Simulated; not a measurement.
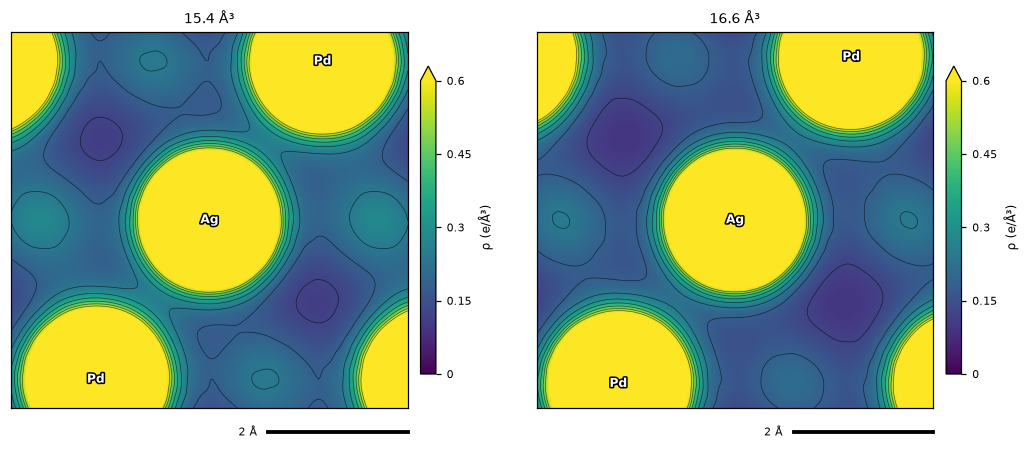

AgPd. The valence charge density (pseudo) of cells scaled evenly to different volumes (given per atom above each panel), on the (101̄) plane of each (indices in the axes of the cell below), at one length scale and on one colour scale.

A structure from a database of computed crystals, not necessarily the ambient phase.

Method: Kohn-Sham DFT of a periodic cell, PBE0, built-in PAW.

In a PAW calculation such maps are meaningful between the atoms, not at the nuclei.

The largest cell:

```
CELL_PARAMETERS angstrom
2.86105 0.00000 0.00000
-1.43052 0.82591 4.69534
1.43052 -2.47774 0.00000
ATOMIC_POSITIONS crystal
Ag 0.00000 0.00000 0.00000
Pd 0.50000 0.50000 0.50000
```

| volume (Å³/atom) | Ag–Pd contact in the plane (Å) | ρ at its midpoint (e/Å³) | pressure (GPa) | 
| --- | --- | --- | --- |
| 15.36 | 2.795 | 0.258 | 6.7 | 
| 16.32 | 2.852 | ? | ? | 
| 16.64 | 2.871 | 0.223 | −4.2 | 

What values belong in the row with question marks?

Answer. Over the known rows ln ρ falls by 1.92 per Å of Ag–Pd distance (the line through the two), which gives 0.231 e/Å³ at 2.852 Å; the calculation gives 0.231 e/Å³. For the pressure, a straight line in volume between the neighbouring rows gives −1.5 GPa; the calculation gives −2.0, lower because pressure rises ever faster on compression.

Time and hardware: 3 timed runs behind this (PBE0 single point; inputs of 2 atoms) took 33 to 89 s of wall time each, on 2 threads of Arm Neoverse V1. Launch command: `dft run input.yaml --threads 2 --pin off --max-ram 5632MiB --backend cpu --events-out ev --progress --plain --runs-dir out`. The hosts were shared with other jobs. The program was a development build.
